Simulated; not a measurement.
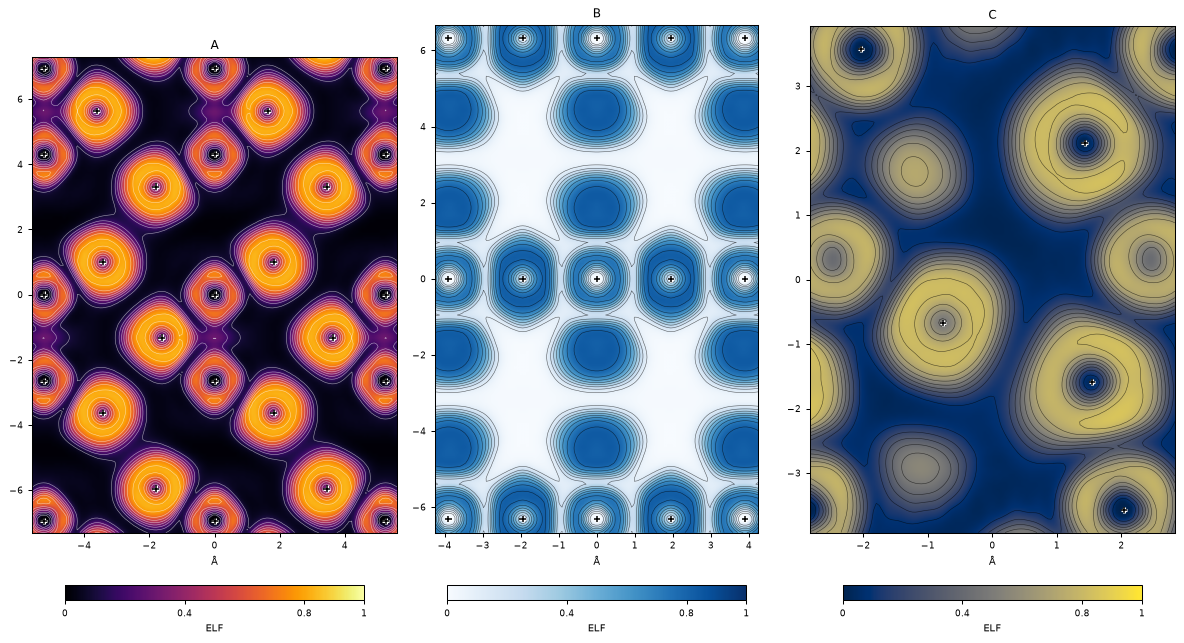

The ELF of 3 systems, each on a plane through atoms (crosses mark nuclei in the plane).

Level of theory: DFT, PBE, plane-wave PAW, default files, scalar-relativistic, frozen cores.

System 1: WO3, the (110) plane of the conventional cell. Space group P6/mmm; computed pressure about 3 GPa in this cell.

```xyz
12
Lattice="7.2980 0.0000 0.0000 -3.6490 6.3203 0.0000 0.0000 0.0000 3.8990" Properties=species:S:1:pos:R:3 pbc="T T T"
W     3.6490    0.0000    0.0000
W     1.8245    3.1601    0.0000
W    -1.8245    3.1601    0.0000
O     3.6490    0.0000    1.9495
O     1.8245    3.1601    1.9495
O    -1.8245    3.1601    1.9495
O     0.0000    2.6743    0.0000
O     4.9819    1.3372    0.0000
O     1.3330    4.9831    0.0000
O     3.6490    3.6460    0.0000
O    -1.3329    4.9831    0.0000
O     2.3160    1.3372    0.0000
```

System 2: Ti2O3, the (010) plane of the conventional cell. Space group R-3c; computed pressure about −10 GPa in this cell; the program warned that a starting moment wasn't kept; spin-polarised, but the moments vanished.

```yaml
crystal:
  lattice:
    - [5.24999, 0.00000, 0.00000]
    - [-2.62499, 4.54662, 0.00000]
    - [0.00000, 0.00000, 13.90955]
  atoms:
    - { symbol: Ti, position: [0.33333, 0.66667, 0.01168] }
    - { symbol: Ti, position: [0.00000, 0.00000, 0.34501] }
    - { symbol: Ti, position: [0.66667, 0.33333, 0.67835] }
    - { symbol: Ti, position: [0.00000, 0.00000, 0.15499] }
    - { symbol: Ti, position: [0.66667, 0.33333, 0.48832] }
    - { symbol: Ti, position: [0.33333, 0.66667, 0.82165] }
    - { symbol: Ti, position: [0.33333, 0.66667, 0.32165] }
    - { symbol: Ti, position: [0.00000, 0.00000, 0.65499] }
    - { symbol: Ti, position: [0.66667, 0.33333, 0.98832] }
    - { symbol: Ti, position: [0.66667, 0.33333, 0.17835] }
    - { symbol: Ti, position: [0.33333, 0.66667, 0.51168] }
    - { symbol: Ti, position: [0.00000, 0.00000, 0.84501] }
    - { symbol: O, position: [0.31022, 0.00000, 0.25000] }
    - { symbol: O, position: [0.97689, 0.33333, 0.58333] }
    - { symbol: O, position: [0.64355, 0.66667, 0.91667] }
    - { symbol: O, position: [0.00000, 0.31022, 0.25000] }
    - { symbol: O, position: [0.66667, 0.64355, 0.58333] }
    - { symbol: O, position: [0.33333, 0.97689, 0.91667] }
    - { symbol: O, position: [0.68978, 0.68978, 0.25000] }
    - { symbol: O, position: [0.35645, 0.02311, 0.58333] }
    - { symbol: O, position: [0.02311, 0.35645, 0.91667] }
    - { symbol: O, position: [0.35645, 0.33333, 0.08333] }
    - { symbol: O, position: [0.02311, 0.66667, 0.41667] }
    - { symbol: O, position: [0.68978, 0.00000, 0.75000] }
    - { symbol: O, position: [0.66667, 0.02311, 0.08333] }
    - { symbol: O, position: [0.33333, 0.35645, 0.41667] }
    - { symbol: O, position: [0.00000, 0.68978, 0.75000] }
    - { symbol: O, position: [0.97689, 0.64355, 0.08333] }
    - { symbol: O, position: [0.64355, 0.97689, 0.41667] }
    - { symbol: O, position: [0.31022, 0.31022, 0.75000] }
```

System 3: TaNO, the (011) plane of the conventional cell. Space group P2₁/c; computed pressure about 9 GPa in this cell.

```
Ta N O
1.0
     4.95651    0.00000    0.00000
     0.00000    5.01611    0.00000
    -0.87915    0.00000    5.08973
Ta N O
4 4 4
Direct
  0.29417 0.04568 0.21563
  0.70583 0.54568 0.28437
  0.70583 0.95432 0.78437
  0.29417 0.45432 0.71563
  0.44025 0.75597 0.48091
  0.55975 0.25597 0.01909
  0.55975 0.24403 0.51909
  0.44025 0.74403 0.98091
  0.06262 0.32667 0.34527
  0.93738 0.82667 0.15473
  0.93738 0.67333 0.65473
  0.06262 0.17333 0.84527
```

Which map belongs to which system?

Answer. Panel A is system 2, Ti2O3: the plane holds Ti and O. Ti–O (2.10 Å): the ELF peaks at about 0.80 in the valence shell of O, 0.6 Å from its nucleus, and is about 0.15 at the midpoint; no shared electron pair shows on this line. Panel B is system 1, WO3: the plane holds W and O. W–O (1.95 Å): the ELF peaks at about 0.80 in the valence shell of O, 0.6 Å from its nucleus, and drops to about 0.20 between the two atoms. Panel C is system 3, TaNO: the plane holds Ta, N and O. Ta–N (2.04 Å): the ELF peaks at about 0.85 in the valence shell of N, 0.6 Å from its nucleus, and is about 0.30 at the midpoint.

Timing: 3 timed runs behind this (inputs of 10 to 12 atoms) took 18 to 43 s of wall time each, on 1 to 4 threads of Intel Xeon 6975P-C (Granite Rapids) or Intel Xeon Platinum 8259CL (Skylake/Cascade Lake). Launch command of the longest: `dft run input.yaml --threads 4 --pin off --max-ram 8192MiB --backend cpu --events-out ev --progress --plain --runs-dir out`. The hosts were shared, so the times are rough. The program was a development build.
